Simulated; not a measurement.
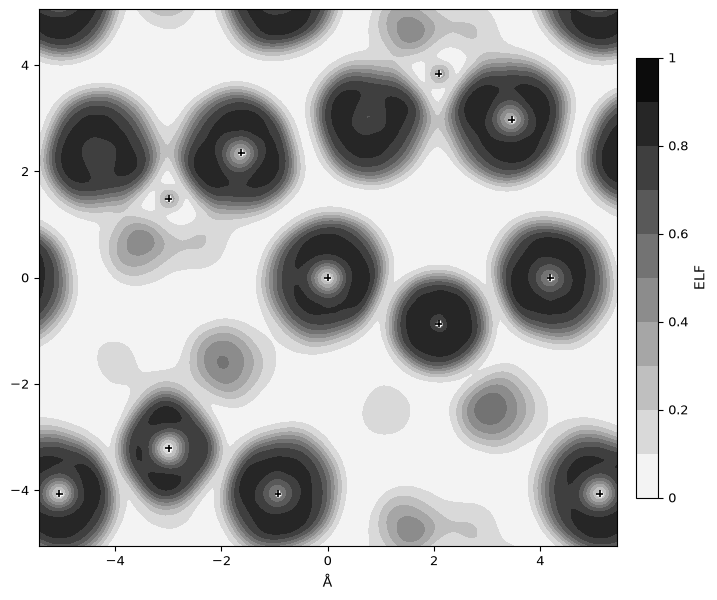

The ELF on a plane through atoms (crosses mark nuclei in the plane).

The calculation used DFT PBE, scalar-relativistic, plane waves, PAW.

Candidates:
A. Ti9VO20 (cell with a defect), a = 7.72 Å, b = 7.72 Å, c = 7.72 Å, α = 102.18°, β = 113.24°, γ = 113.24°. Spin-polarised.
B. Hf5NbSi6O24 (cell with a defect), a = 6.64 Å, b = 6.64 Å, c = 10.17 Å, α = 109.06°, β = 109.06°, γ = 90.00°. Spin-polarised.
C. Ti9PO20 (cell with a defect), a = 7.72 Å, b = 7.72 Å, c = 7.72 Å, α = 102.18°, β = 113.24°, γ = 113.24°. Spin-polarised.

Q: Which candidate gave the map?

A: Candidate B: Hf5NbSi6O24 on the (110) plane of the calculation cell, which holds Nb, Hf, Si and O. Si–O (1.64 Å): the ELF peaks at about 0.85 between the atoms (a polar covalent bond). Nb–O (2.23 Å): the ELF peaks at about 0.85 in the valence shell of O, 0.7 Å from its nucleus, and is about 0.20 at the midpoint (no localised pair shows between them).

Cost: 3 timed runs behind this (PBE relaxation; inputs of 30 to 36 atoms) needed 38 s to 2.2 min of wall time each, on 8 threads of Arm Neoverse V1 or Arm Neoverse V2. The hosts were shared, so the times are rough. The program was a development build.
